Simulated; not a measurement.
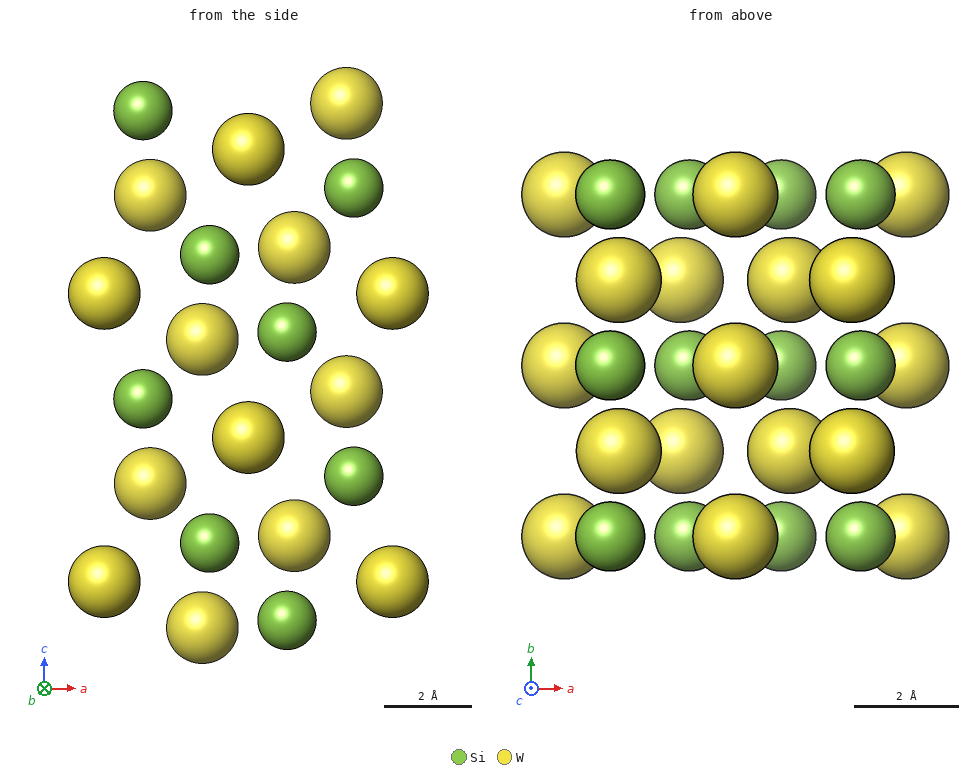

A spheres-only picture of a periodic slab, seen from the side and from above. The surface normal points up in side views; the vacuum is left out. 1×2 cells are drawn in the plane, with atoms at the edges repeated.

The cell holds 8 Si, 12 W.

### Give the termination of both faces.

The top face ends in Si and W, the bottom face in Si and W. The two faces are alike.

### How far apart are the outermost atoms along the normal?

About 12 Å from the lowest to the highest atom.

### Go down through the slab and list the planes.

Twelve planes: SiW / W / SiW / SiW / W / SiW / SiW / W / SiW / SiW / W / SiW.

The cell started as a structure listed in the Materials Project. The crystal was then opened or pressed together across a cut. It went into a calculation with the program.

At this level of theory the run's own cell isn't at rest (stretched, at -4 GPa and forces up to 2.7 eV/Å), so its distances can differ from those at equilibrium, the more so the softer the solid.

The PBE single point behind this (20 atoms in its input) took 3 min of wall time on 2 threads of Intel Xeon at 2.7 GHz, with a peak memory of 2.1 GiB. The host was shared, so the time is rough. The program was a development build.
